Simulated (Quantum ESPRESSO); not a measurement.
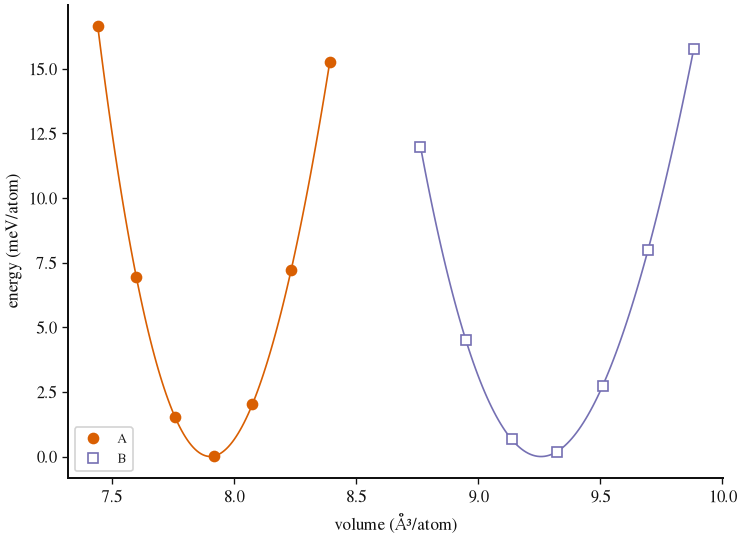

The figure compares two calculations of the energy against volume, each curve from its own zero. The first is for NbH₂, space group Fm-3m (No. 225).

The cell holds 3 atoms.

Calculation (Quantum ESPRESSO 7.5): plane-wave DFT, no spin polarisation; energies at scaled volumes of the given cell, shape and fractions fixed, counted from the fit's minimum, third-order Birch-Murnaghan fit. Level: PBE.

k mesh 10×10×10; occupations Fermi–Dirac; smearing width 0.05 eV; potentials SSSP 1.3 efficiency PBE; wave cutoff 816.3 eV; density cutoff 6531 eV.

In the second, Nb is replaced by Zr on all its sites, which gives ZrH₂ in the same structure.

### Which of A and B is the second calculation, and what did the change do?

B. The equilibrium volume rises from 7.90 to 9.26 Å³/atom (+17 %) and the bulk modulus falls from 179 to 133 GPa (−26 %).

V0 and the bulk modulus come from third-order Birch–Murnaghan fits.

Run times: of two timed runs behind this (PBE equation of state; inputs of 3 atoms), the shorter took 76 s of wall time and the longer 91 s, on one thread of Arm Neoverse V1 or Arm Neoverse V2. Launch command: `OMP_NUM_THREADS=1 pw.x -in pw.in > pw.out`. The hosts were shared with other jobs, which can slow a run.
